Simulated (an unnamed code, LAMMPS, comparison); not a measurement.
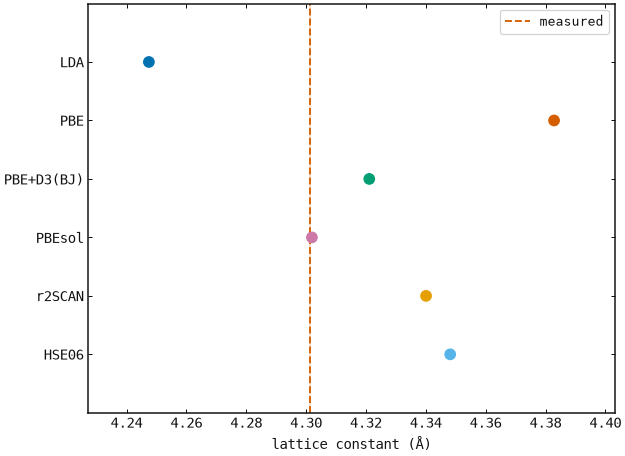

Lattice constant a (P6_3mc, standard setting) by several levels of theory beside the measured value for CdSe (wurtzite), space group P6_3mc (No. 186).

The measurement: x-ray pair distribution function refinement; bulk reference powder, with some stacking faults.

Settings: LDA: 420 eV, k mesh 9×9×6, own relaxed cell; PBE: 420 eV, k mesh 9×9×6, own relaxed cell; PBE+D3(BJ): 420 eV, k mesh 9×9×6, own relaxed cell; PBEsol: 420 eV, k mesh 9×9×6, own relaxed cell; r2SCAN: 500 eV, k mesh 9×9×4, own relaxed cell; HSE06: 420 eV, k mesh 6×6×2, own relaxed cell.

The measured value is 4.3014 ± 0.0004 Å. Nearest: PBEsol. From nearest to farthest: PBEsol 4.302 (under 0.05 % off); PBE+D3(BJ) 4.321 (+0.5 %); r2SCAN 4.340 (+0.9 %); HSE06 4.348 (+1.1 %); LDA 4.247 (−1.3 %); PBE 4.383 (+1.9 %) (values in Å). The measurement lies within the span of the levels: LDA falls short and PBE overshoots, the usual pattern of over- and underbinding.

How it was computed, with the unnamed code: density functional and related methods for the ideal system with static nuclei, beside a published experiment.

measurement temperature 300 K.

Caveats: about the measurement: bulk sample contains stacking faults (about 33% in the alternative refinement); value is from the fault-free wurtzite model; about the measurement and the calculation: same lattice constant of the wurtzite cell, measured at 300 K against static nuclei; runs made as convergence tests (coarser mesh, lower cutoff, thinner slab) are left out here.

Notes kept with the whole set of runs made for this paper; some concern runs or levels that aren't shown here:
- Warning in the output of PBE, cutoff lowered to 240 eV probe on 6×6×4, PBE, cutoff lowered to 240 eV relax on 9×9×4, PBE, cutoff lowered to 240 eV relax on 9×9×6, PBE, cutoff lowered to 240 eV tight on 9×9×6: Warning: basis.ecutwfc = 240 eV is below the records' recommended 420 eV, and the density's cutoff is lower with it unless basis.ecutrho_ratio is high enough to keep the records' density cutoff: compare with a run at a higher cutoff
- Levels with a program named in square brackets are cheap methods (force fields, semi-empirical and tight-binding models, small bases), run as shipped; force fields were fitted by their makers to measured properties of such substances, so their agreement is no prediction.
- The levels marked 'coarse k mesh' or 'cutoff lowered' are unconverged on purpose, to show what the saving costs.
- The runs used are flagged as follows: the cutoff lies below the one recommended for the datasets (PBE, cutoff lowered to 240 eV probe on 6×6×4, PBE, cutoff lowered to 240 eV relax on 9×9×4, PBE, cutoff lowered to 240 eV relax on 9×9×6, PBE, cutoff lowered to 240 eV tight on 9×9×6).
- A check of the database entry that serves as start cell says: inner coordinate of an old entry. It is no reference to that extent; relaxed levels don't depend on it.
- Finished on this crystal but giving none of the quantities compared: PBEsol+SOC, G0W0 on PBE, HSE06+SOC, LC-wPBE.
- A G0W0 on PBE run 'gw' ended as timeout; a repeat with other settings finished and is the one used.

Time and hardware: 19 of the runs behind this (inputs of 4 atoms) needed 0.26 s to 8 min of wall time each (median 21 s), on 1 to 4 threads of various AMD EPYC, Arm Neoverse and Intel Xeon processors. For example: PBEsol single point in the unnamed code, 1 s on 4 threads; PBE single point in the unnamed code (2 runs), 4 to 7.8 s each on one thread; PBEsol cell relaxation in the unnamed code (2 runs), 6.3 to 9.9 s each on 4 threads; r2SCAN cell relaxation in the unnamed code, 24 s on 4 threads; PBE cell relaxation in the unnamed code (7 runs), 15 s to 8 min each on 1 to 2 threads; PBE+D3(BJ) cell relaxation in the unnamed code, 61 s on 2 threads. The times give a sense of scale, and aren't a controlled comparison. The hosts were shared with other jobs. The unnamed code was a development build.
